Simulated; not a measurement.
System: LaGe3Ir, space group I4mm (No. 107), 5 atoms in the cell, LaGe3Ir type.

```cif
data_structure
_symmetry_space_group_name_H-M 'P 1'
_symmetry_Int_Tables_number 1
_cell_length_a 5.9435
_cell_length_b 5.9435
_cell_length_c 5.9435
_cell_angle_alpha 136.008
_cell_angle_beta 136.008
_cell_angle_gamma 63.969
_cell_volume 99.93
loop_
_atom_site_label
_atom_site_type_symbol
_atom_site_fract_x
_atom_site_fract_y
_atom_site_fract_z
_atom_site_occupancy
Ge1 Ge 0.34238 0.84238 0.50000 1
Ge2 Ge 0.84238 0.34238 0.50000 1
Ge3 Ge 0.00018 0.00018 0.00000 1
Ir1 Ir 0.23897 0.23897 0.00000 1
La1 La 0.57912 0.57912 0.00000 1
```

DFT r2SCAN, scalar-relativistic, plane waves, PAW, no spin polarisation, 10×10×10 k mesh, Gaussian smearing of 0.05 eV.

What does the calculation give for the electronic structure?

It is a metal. The density of states at the Fermi level is about 1.4 per eV and cell (mean within 0.25 eV), or 0.29 per atom. By projected weight, the states within 0.3 eV of the Fermi level are Ge 4p (45 %), Ir 5d (20 %) and La 5d (15 %). Over the range shown, the centre of the La 4f weight lies 2.2 eV above the Fermi level, and the shell is essentially empty. The tallest peak in the window is at 2.2 eV; by projected weight it is La 4f (85 %).

Spin-orbit coupling is left out, which matters for Ir.

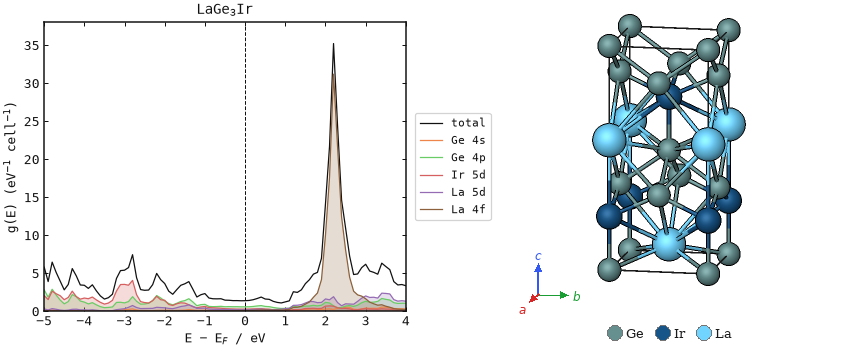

Density of states, beside the structure. Energies are counted from the Fermi level. The partial curves are projected on Löwdin-orthogonalised atomic shells.

Cost: the r2SCAN single point behind this (5 atoms in its input) needed 2.1 min (wall time) on 4 threads of Arm Neoverse V2, with a peak memory of 1.7 GiB. The command was `dft run input.yaml --threads 4 --pin off --max-ram 7168MiB --backend cpu --events-out ev --progress --plain --runs-dir out`. The host was shared with other jobs. The program was a development build.
